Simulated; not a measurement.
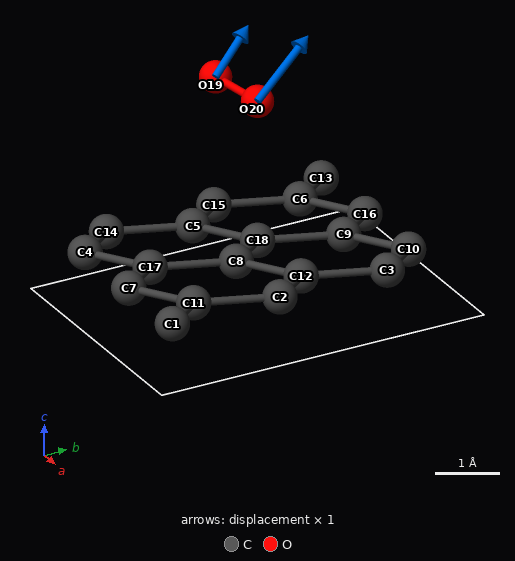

This is a constrained relaxation of a slab of composition C₉O (cut from the R-3m phase). The starting structure is drawn; blue arrows show the displacements, at their true length.

The picture is a ball-and-stick view of the cell of the calculation, outlined in the plane, without the vacuum (origin shifted), seen slightly off an axis.

Case: 1 O2 a cell, tilted, over a top C site. The slab is the (0 0 1) face of C with O2 on it. 1 atoms are held fixed.

All numbers below come from DFT PBE+D3(BJ), scalar-relativistic, plane waves, PAW. (plane-wave cutoff 420 eV; k-point mesh 3 × 3 × 1; occupations gaussian; smearing width 0.05 eV; collinear spin; dipole correction; atoms relaxed in a fixed cell; force threshold 0.04 eV/Å; at most 100 steps)

What did the optimiser do to the structure, and how much energy did it gain?

Answer. The energy falls by 0.555 eV per cell of the calculation in 15 accepted moves (21 points after the start). The largest force component goes from 1.3 to 0.0063 eV/Å. The line search rejected the trial steps at points 8, 10, 17 of the run, counted from 0. 3 steps only repeated the SCF at the same geometry. The forces were under the threshold at step 12 (counted from 0), but the run went on from there. O20 moves most: 1.41 Å at 50° to the normal (+c side). Largest moves by element: O 1.41 Å, C 0.01 Å. The lattice vectors keep their values. Some distances before and after: O19–O20 1.235 → 1.224 Å. The run may lie on a higher electronic state than the lowest, so the end point isn't shown to be the ground-state structure.

Limits of the set-up: the periodic images lie only 7.4 Å apart, so the values are limited by the cell's size.

The PBE+D3(BJ) relaxation behind this (20 atoms in its input) took 26 min of wall time on 2 threads of Arm Neoverse V1, with a peak memory of 1.7 GiB. Command: `dft run input.yaml --threads 2 --pin off --max-ram 5120MiB --backend cpu --events-out ev --progress --plain --runs-dir out`. The host was shared, and the program was a development build.
